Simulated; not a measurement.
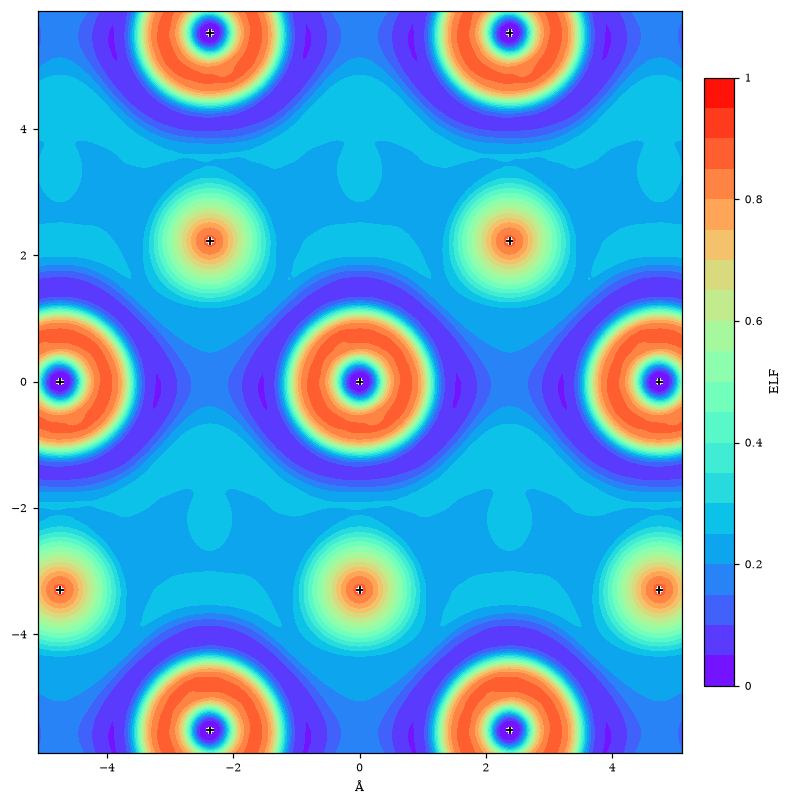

The ELF on a plane through atoms (crosses mark nuclei in the plane).

These are results of DFT PBEsol, scalar-relativistic, plane waves, PAW, not measurements.

Candidates:
A. Cu, a = 2.58 Å, b = 4.37 Å, c = 4.12 Å, α = 90.00°, β = 90.00°, γ = 90.00°. Space group Cmcm; a structure from a database of computed crystals, not necessarily the ambient phase; changed on purpose from its base cell (strain +0.0250 x Voigt [1, 0, 0, 0, 0, 0], atoms carried along); computed pressure about −4 GPa in this cell; computed without spin polarisation.
B. SrAg2, a = 4.75 Å, b = 7.51 Å, c = 8.10 Å, α = 90.00°, β = 90.00°, γ = 90.00°. Space group Imma.
C. HfCo2, a = 6.63 Å, b = 6.63 Å, c = 6.63 Å, α = 90.00°, β = 90.00°, γ = 90.00°. Space group Fd-3m; changed on purpose from its base cell (volume × 0.94); computed pressure about 15 GPa in this cell; the program warned that a starting moment wasn't kept; spin-polarised, but the moments vanished.

Which system is this?

Candidate B: SrAg2 on the (011̄) plane of the conventional cell, which holds Sr and Ag. Sr–Ag (3.26 Å): the ELF is about 0.10 at the midpoint: no localised pair shows between them.

Timing: 3 timed runs behind this (inputs of 2 to 6 atoms) took 67 s to 5.7 min of wall time each, on one thread of Arm Neoverse V1. Launch command: `dft run input.yaml --threads 1 --pin off --max-ram 2560MiB --backend cpu --events-out ev --progress --plain --runs-dir out`. The hosts were shared with other jobs. The program was a development build.
